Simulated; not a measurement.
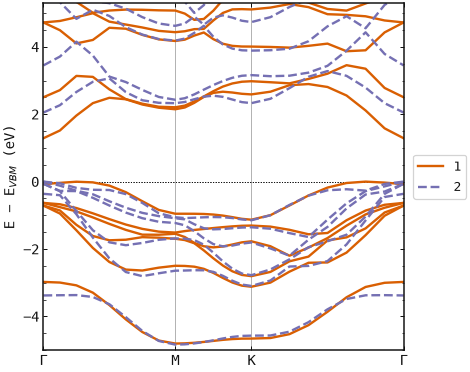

Band structures of InSe (slab), 4 atoms in the cell, in two conditions, on a common k axis. Each is counted from its own valence-band top. Computed with an electronic-structure code: DFT PBE+D3(BJ), scalar-relativistic, plane waves, PAW, no spin polarisation.

Which set of bands belongs to which condition: −4 % biaxial strain or +2 % biaxial strain?

Answer. 1: +2 % biaxial strain; 2: −4 % biaxial strain. With +2 % biaxial strain the gap along the path is 1.29 eV, indirect; with −4 % biaxial strain the gap along the path is 2.05 eV, direct.

Timing: of two timed runs behind this (PBE+D3(BJ) relaxation), the shorter needed 41 s of wall time and the longer 57 s, on 2 threads of Intel Xeon 6975P-C (Granite Rapids). Shared hosts; development build.
